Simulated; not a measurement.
Consider Cs2NaBiBr6.

Space group Fm-3m. Spin-orbit coupling, left out here, splits and shifts the levels of such heavy elements, by tenths of an eV up to several eV. The cell comes from a database of computed structures, not from a measurement.

```xyz
40
Lattice="11.6501 0.0000 0.0000 0.0000 11.6501 0.0000 0.0000 0.0000 11.6501" Properties=species:S:1:pos:R:3 pbc="T T T"
Cs    8.7376    2.9125    2.9125
Cs    2.9125    8.7376    2.9125
Cs    2.9125    2.9125    8.7376
Cs    8.7376    8.7376    8.7376
Cs    2.9125    2.9125    2.9125
Cs    8.7376    8.7376    2.9125
Cs    8.7376    2.9125    8.7376
Cs    2.9125    8.7376    8.7376
Na    5.8251    0.0000    0.0000
Na    0.0000    5.8251    0.0000
Na    0.0000    0.0000    5.8251
Na    5.8251    5.8251    5.8251
Bi    0.0000    0.0000    0.0000
Bi    5.8251    5.8251    0.0000
Bi    5.8251    0.0000    5.8251
Bi    0.0000    5.8251    5.8251
Br    2.8725    0.0000    0.0000
Br    8.6975    5.8251    0.0000
Br    8.6975    0.0000    5.8251
Br    2.8725    5.8251    5.8251
Br    0.0000    0.0000    2.8725
Br    5.8251    5.8251    2.8725
Br    5.8251    0.0000    8.6975
Br    0.0000    5.8251    8.6975
Br    8.7777    0.0000    0.0000
Br    2.9526    5.8251    0.0000
Br    2.9526    0.0000    5.8251
Br    8.7777    5.8251    5.8251
Br    0.0000    2.8725    0.0000
Br    5.8251    8.6975    0.0000
Br    5.8251    2.8725    5.8251
Br    0.0000    8.6975    5.8251
Br    5.8251    2.9526    0.0000
Br    0.0000    8.7777    0.0000
Br    0.0000    2.9526    5.8251
Br    5.8251    8.7777    5.8251
Br    5.8251    0.0000    2.9526
Br    0.0000    5.8251    2.9526
Br    0.0000    0.0000    8.7777
Br    5.8251    5.8251    8.7777
```

Level of theory: DFT PBE, scalar-relativistic, plane waves, PAW.

**Which states lie at the band edges, or at the Fermi level if it is a metal?**

It is gapped, with a Kohn–Sham gap of 3.0 eV at the computed k-points.
- The top of the valence band: Br 4p (over 95 %) by Löwdin projection on a minimal orbital set; in space Br over 95 %, Bi little, Cs little and Na little.
- The bottom of the conduction band: Bi 6p (60 %), Br 4p (20 %) and Na 3s (10 %) by Löwdin projection on a minimal orbital set; in space Br about 60 %, Bi about 35 %, Na little and Cs little. The two measures disagree here: the projection uses a minimal set of atomic orbitals, while the spatial cells share out diffuse density by volume.

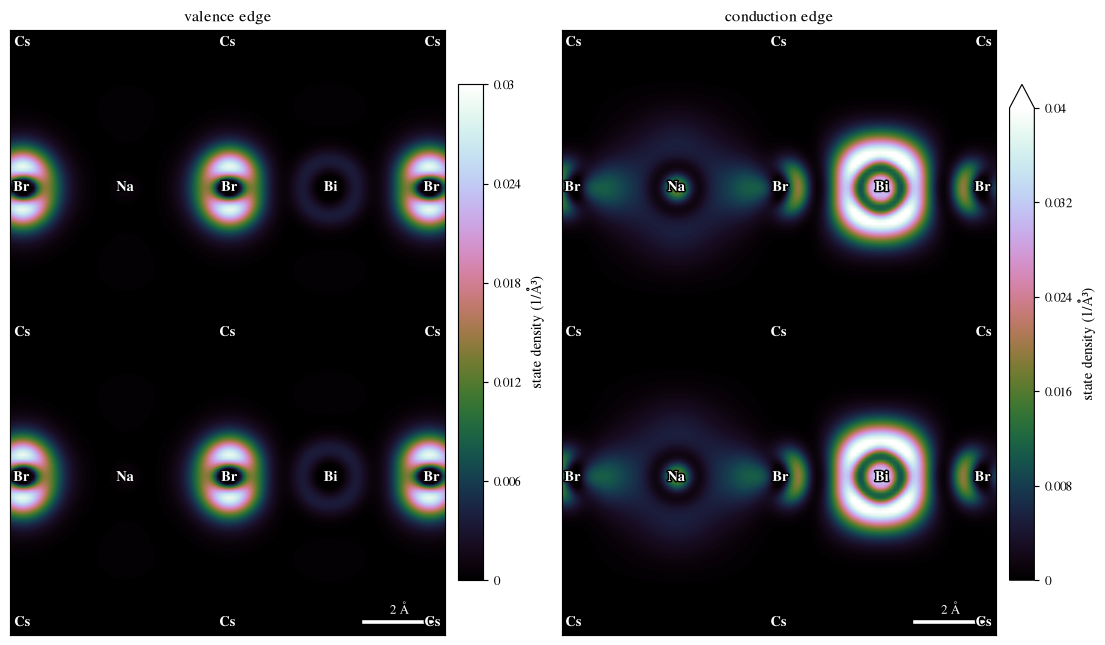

Computed densities of these states (windows −0.6 to 0.0 eV and +3.0 to +3.6 eV about the valence-band maximum) on the (101) plane of the conventional cell.

The plotted fields are those of the smooth pseudo-waves, so they aren't physical inside the PAW spheres.

Run times: of two timed runs behind this (inputs of 10 atoms), the shorter took 6.7 s of wall time and the longer 28 s, on 2 threads of Arm Neoverse V2. Launch command: `dft run input.yaml --threads 2 --pin off --max-ram 4096MiB --backend cpu --events-out ev --progress --plain --runs-dir out`. The hosts were shared, so the times are rough. The program was a development build.
